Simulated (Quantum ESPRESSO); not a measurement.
# Phonon calculation, with input and output: GaN (part 2 of 2)

The same run, continued: GaN (P6₃mc, 4 atoms in the cell); Kohn-Sham DFT of a periodic cell, RPBE, PseudoDojo 0.4.1 SR PBE standard, no spin polarisation (Quantum ESPRESSO 7.5); cutoff 1142.88 eV, 8×8×4 k-mesh, fermi-dirac of 0.05 eV. The structure derives from an entry of the Crystallography Open Database.

Geometry of the input (Å; fractional positions):
```
3.1800  0.0000  0.0000
-1.5900  2.7540  0.0000
0.0000  0.0000  5.1660
Ga 0.6667  0.3333  0.5000
Ga 0.3333  0.6667  0.0000
N  0.6667  0.3333  0.8750
N  0.3333  0.6667  0.3750
```

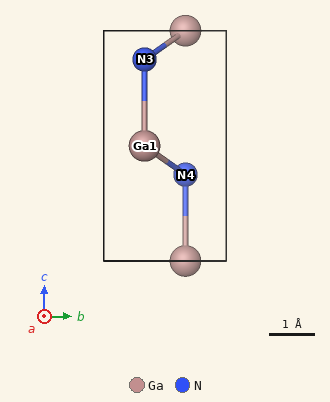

Fig. 1: The structure as given in the input (ball-and-stick view of the cell of the calculation, along the a axis; atoms are numbered from 1 in the order of the input).

**What the program printed, continued**
```
     iteration #  8     ecut=    84.00 Ry     beta= 0.50
     Davidson diagonalization with overlap
     ethr =  2.66E-09,  avg # of iterations =  3.6

     total energy              =    -347.79347524 Ry
     estimated scf accuracy    <       0.00000426 Ry

     iteration #  9     ecut=    84.00 Ry     beta= 0.50
     Davidson diagonalization with overlap
     ethr =  2.66E-09,  avg # of iterations =  2.0

     total energy              =    -347.79347581 Ry
     estimated scf accuracy    <       0.00000004 Ry

     iteration # 10     ecut=    84.00 Ry     beta= 0.50
     Davidson diagonalization with overlap
     ethr =  1.04E-10,  avg # of iterations =  2.1

     total energy              =    -347.79347582 Ry
     estimated scf accuracy    <          5.1E-09 Ry

     iteration # 11     ecut=    84.00 Ry     beta= 0.50
     Davidson diagonalization with overlap
     ethr =  1.42E-11,  avg # of iterations =  2.1

     total energy              =    -347.79347582 Ry
     estimated scf accuracy    <          1.2E-09 Ry

     iteration # 12     ecut=    84.00 Ry     beta= 0.50
     Davidson diagonalization with overlap
     ethr =  3.34E-12,  avg # of iterations =  2.0

     End of self-consistent calculation

          k = 0.0000 0.0000 0.0769 (  3965 PWs)   bands (ev):

    -5.0370  -4.2322  -2.6795  -2.6722  -2.6722  -2.6157  -2.6157  -2.4265
    -2.4265  -2.3345  -2.3345  -1.1823   4.1600   9.9112   9.9112  10.3801
    10.8748  10.8748  13.4527  15.4323  20.1571  21.0439  21.0439  21.5621
    22.7030  22.7030

          k = 0.0000 0.0000 0.2308 (  3976 PWs)   bands (ev):

    -4.7262  -4.3795  -2.6630  -2.6630  -2.6393  -2.6393  -2.5239  -2.3927
    -2.3927  -2.3550  -2.3550  -1.9916   5.9487   8.2737  10.1844  10.1844
    10.5837  10.5837  14.8967  15.5275  19.6260  19.9981  21.2630  21.2630
    21.9071  21.9071

          k = 0.0000 0.1443 0.0769 (  3968 PWs)   bands (ev):

    -4.8950  -4.1960  -2.6692  -2.6510  -2.6178  -2.5926  -2.5864  -2.4351
    -2.4273  -2.3590  -2.3318  -1.0648   4.3612   8.8863   9.5645   9.6095
    10.6030  10.7325  14.2770  16.2705  19.6267  20.1623  21.4217  21.6243
    22.2477  23.0238

          k = 0.0000 0.1443 0.2308 (  3968 PWs)   bands (ev):

    -4.6139  -4.3156  -2.6493  -2.6383  -2.6242  -2.6113  -2.5044  -2.4000
    -2.3939  -2.3546  -2.3351  -1.8507   6.0145   8.0330   9.3328   9.9207
    10.0117  10.3849  15.4414  16.2732  19.0369  19.4965  21.0407  21.6582
    21.7390  22.2880

          k = 0.0000 0.2887 0.0769 (  3966 PWs)   bands (ev):

    -4.5703  -4.1278  -2.6364  -2.6130  -2.5630  -2.5157  -2.4651  -2.4344
    -2.4121  -2.3257  -2.2981  -0.7639   4.8591   7.0486   7.9510   8.9826
    10.1693  10.3702  15.3861  17.1082  18.4231  19.5169  21.2363  21.8859
    22.3368  23.7147

          k = 0.0000 0.2887 0.2308 (  3967 PWs)   bands (ev):

    -4.3737  -4.1900  -2.6271  -2.5948  -2.5861  -2.5456  -2.4613  -2.4458
    -2.3868  -2.3511  -2.0590  -1.4772   5.8364   6.8972   8.1508   9.3556
     9.5358   9.9267  15.8098  16.8664  18.4302  19.1145  20.8971  21.5826
    22.3537  23.1003

          k = 0.0000 0.4330 0.0769 (  3973 PWs)   bands (ev):

    -4.3054  -4.0846  -2.6280  -2.5977  -2.5257  -2.4786  -2.4486  -2.4114
    -2.3678  -2.3174  -1.7084  -0.5012   4.8048   6.0604   6.7409   8.4425
     9.4347  10.0117  15.8600  16.6511  17.8945  19.4196  21.3602  21.7348
    22.7661  24.3516

          k = 0.0000 0.4330 0.2308 (  3978 PWs)   bands (ev):

    -4.1952  -4.1048  -2.6344  -2.5929  -2.5514  -2.4879  -2.4443  -2.4009
    -2.3584  -2.3387  -1.4687  -0.9812   4.8040   5.4168   8.1208   8.8576
     9.4327   9.5014  15.4258  16.2799  18.6037  19.1862  21.0675  21.3695
    22.6037  23.7801

          k = 0.0000-0.5774 0.0769 (  3990 PWs)   bands (ev):

    -4.2211  -4.0731  -2.6331  -2.5970  -2.5019  -2.4990  -2.4239  -2.3921
    -2.3413  -2.3120  -1.1225  -0.6046   4.4126   5.5179   6.9824   8.2361
     8.8814   9.8669  16.0052  16.1861  17.8422  19.4560  21.4449  21.5973
    22.9811  24.6097

          k = 0.0000-0.5774 0.2308 (  3960 PWs)   bands (ev):

    -4.1413  -4.0802  -2.6428  -2.5994  -2.5433  -2.4690  -2.4328  -2.3759
    -2.3384  -2.3289  -1.0037  -0.7839   4.2152   4.6815   8.3820   8.6655
     9.3339   9.3355  15.2117  15.9599  18.7017  19.0862  21.1532  21.2363
    22.6082  24.0056

          k = 0.1250 0.2165 0.0769 (  3961 PWs)   bands (ev):

    -4.6610  -4.1450  -2.6374  -2.6275  -2.5704  -2.5600  -2.4728  -2.4250
    -2.4165  -2.3869  -2.3149  -0.8527   4.7205   7.7736   8.1592   9.1539
    10.2958  10.3500  15.2395  17.3297  18.9003  19.1682  21.3901  21.5892
    22.0971  23.6030

          k = 0.1250 0.2165 0.2308 (  3965 PWs)   bands (ev):

    -4.4382  -4.2223  -2.6241  -2.6055  -2.5931  -2.5767  -2.4767  -2.4418
    -2.3823  -2.3605  -2.1602  -1.5952   5.9885   7.3355   8.4855   9.2621
     9.7362   9.8600  15.9971  17.1048  18.4439  19.0367  20.7559  21.3914
    22.2895  22.8562

          k = 0.1250 0.3608 0.0769 (  3965 PWs)   bands (ev):

    -4.3721  -4.0952  -2.6233  -2.6020  -2.5293  -2.4929  -2.4587  -2.4262
    -2.3809  -2.3403  -1.9464  -0.5406   5.0833   6.4740   7.0048   8.1886
     9.6816   9.8133  16.2485  17.6963  17.8796  19.2281  20.8273  21.5810
    22.1880  24.3425

          k = 0.1250 0.3608 0.2308 (  3967 PWs)   bands (ev):

    -4.2381  -4.1248  -2.6100  -2.5848  -2.5623  -2.5210  -2.4569  -2.4391
    -2.3635  -2.3529  -1.6884  -1.1340   5.3639   6.0514   8.0781   8.5349
     9.1099   9.6307  16.1500  17.0545  18.5371  19.2191  20.5857  20.9023
    22.6260  23.5131

          k = 0.1250 0.5052 0.0769 (  3981 PWs)   bands (ev):

    -4.2134  -4.0756  -2.6349  -2.5911  -2.5005  -2.4740  -2.4393  -2.4046
    -2.3573  -2.3301  -1.2353  -0.4704   4.6717   5.7241   6.9176   7.7026
     8.9895   9.3561  16.4172  17.1900  17.8319  19.3814  20.9250  21.3335
    23.1621  24.4849

          k = 0.1250 0.5052 0.2308 (  3969 PWs)   bands (ev):

    -4.1356  -4.0791  -2.6198  -2.5837  -2.5569  -2.4810  -2.4338  -2.3963
    -2.3527  -2.3443  -1.0601  -0.7406   4.4954   4.9577   7.7848   8.5745
     8.7253   9.5102  15.8572  16.7150  18.7569  19.3269  20.3228  20.7662
    23.1145  23.9661

          k = 0.2500 0.4330 0.0769 (  3958 PWs)   bands (ev):

    -4.2051  -4.0787  -2.6510  -2.5493  -2.4947  -2.4785  -2.4408  -2.4318
    -2.3651  -2.3529  -1.3121  -0.3728   5.1219   5.7762   6.9515   7.1580
     8.7468   9.1554  16.8810  17.5767  18.8700  19.0507  20.6639  20.9304
    22.4972  24.9588

          k = 0.2500 0.4330 0.2308 (  3972 PWs)   bands (ev):

    -4.1295  -4.0782  -2.5908  -2.5805  -2.5427  -2.5002  -2.4446  -2.4332
    -2.3651  -2.3496  -1.1004  -0.7128   4.8975   5.2746   7.1914   7.9713
     8.6671   9.5627  16.9185  17.1060  18.9841  19.2435  19.8195  20.3660
    23.1526  24.2209

          k = 0.2500 0.5774 0.0769 (  3963 PWs)   bands (ev):

    -4.1374  -4.0845  -2.6633  -2.5300  -2.4850  -2.4521  -2.4458  -2.4106
    -2.3852  -2.3560  -0.7900  -0.4862   5.0579   5.6387   6.1558   7.7916
     8.3078   8.5707  16.4677  18.3394  18.8118  19.1799  20.6548  20.8754
    23.7767  23.9352

          k = 0.2500 0.5774 0.2308 (  3976 PWs)   bands (ev):

    -4.0888  -4.0671  -2.5940  -2.5632  -2.5531  -2.4884  -2.4193  -2.4059
    -2.3773  -2.3733  -0.7041  -0.5744   4.7165   4.9396   6.6152   7.5138
     9.0228   9.3904  16.9299  17.7058  18.4000  18.9843  20.1523  20.1727
    24.0237  24.5869

     the Fermi energy is    11.8981 ev

!    total energy              =    -347.79347582 Ry
     estimated scf accuracy    <          8.6E-12 Ry
     smearing contrib. (-TS)   =      -0.00000000 Ry
     internal energy E=F+TS    =    -347.79347582 Ry

     The total energy is F=E-TS. E is the sum of the following terms:
     one-electron contribution =    -104.55341417 Ry
     hartree contribution      =      87.46200444 Ry
     xc contribution           =     -96.69511772 Ry
     ewald contribution        =    -234.00694837 Ry

     convergence has been achieved in  12 iterations

     Forces acting on atoms (cartesian axes, Ry/au):

     atom    1 type  1   force =    -0.00000000   -0.00000000   -0.00568393
     atom    2 type  1   force =    -0.00000000   -0.00000000   -0.00568393
     atom    3 type  2   force =     0.00000000    0.00000000    0.00568393
     atom    4 type  2   force =     0.00000000    0.00000000    0.00568393

     Total force =     0.011368     Total SCF correction =     0.000002

     Computing stress (Cartesian axis) and pressure

          total   stress  (Ry/bohr**3)                   (kbar)     P=      116.16
   0.00074381  -0.00000000   0.00000000          109.42       -0.00        0.00
   0.00000000   0.00074381   0.00000000            0.00      109.42        0.00
   0.00000000   0.00000000   0.00088133            0.00        0.00      129.65

=------------------------------------------------------------------------------=
   JOB DONE.
=------------------------------------------------------------------------------=
```

**File dynmat_lo.out**
```
This program is part of the open-source Quantum ESPRESSO suite
     for quantum simulation of materials; please cite
         "P. Giannozzi et al., J. Phys.:Condens. Matter 21 395502 (2009);
         "P. Giannozzi et al., J. Phys.:Condens. Matter 29 465901 (2017);
         "P. Giannozzi et al., J. Chem. Phys. 152 154105 (2020);
          URL
     in publications or presentations arising from this work. More details at

     Reading Dynamical Matrix from file dyn
     ...Force constants read
     ...epsilon and Z* read
     Acoustic Sum Rule: || Z*(ASR) - Z*(orig)|| =    1.634442E-02
     Acoustic Sum Rule: ||dyn(ASR) - dyn(orig)||=    2.211383E-04

     Polarizability (A^3 units)
     multiply by 0.374690 for Clausius-Mossotti correction
        19.248713    0.000000    0.000000
         0.000000   19.248713   -0.000000
         0.000000    0.000000   19.033533

     IR activities are in (D/A)^2/amu units

# mode   [cm-1]    [THz]      IR
    1     -0.00   -0.0000    0.0000
    2      0.00    0.0000    0.0000
    3      0.00    0.0000    0.0000
    4    135.88    4.0735    0.0000
    5    135.88    4.0735    0.0000
    6    313.83    9.4083    0.0000
    7    512.87   15.3755   28.2687
    8    512.87   15.3755   28.2687
    9    519.44   15.5724    0.0000
   10    519.44   15.5724    0.0000
   11    644.37   19.3177    0.0000
   12    685.51   20.5510   31.0914

=------------------------------------------------------------------------------=
   JOB DONE.
=------------------------------------------------------------------------------=
```

**Key numbers**

```tsv
quantity	value
outcome	converged
space group (tolerance 0.01 Å)	P6₃mc (186)
electrons treated	36
free energy	−4732.0729 eV
Fermi energy	11.026 eV
gap on the k-point mesh	2.20 eV
pressure	0.05 GPa
final volume	48.13 Å³
largest force (length of the vector) at the end	under 0.001 eV/Å
final cell	a = 3.244 Å, b = 3.244 Å, c = 5.281 Å, α = 90.00°, β = 90.00°, γ = 120.00°
ε∞ (xx, yy, zz)	6.03, 6.03, 5.97
Born charges (mean of the diagonal)	N3, N4 (−2.72 e); Ga1, Ga2 (2.71 e)
hardware	1 thread of Arm Neoverse V1, 24 GiB of memory available, shared host
wall time	29 min
peak memory	0.1 GiB
```

**Notes**

Also noted for this run: potentials made for another functional; SCF correction compared to forces is large. Notes on the run: negative rho. Points of doubt noted for this run: potentials made for another functional.
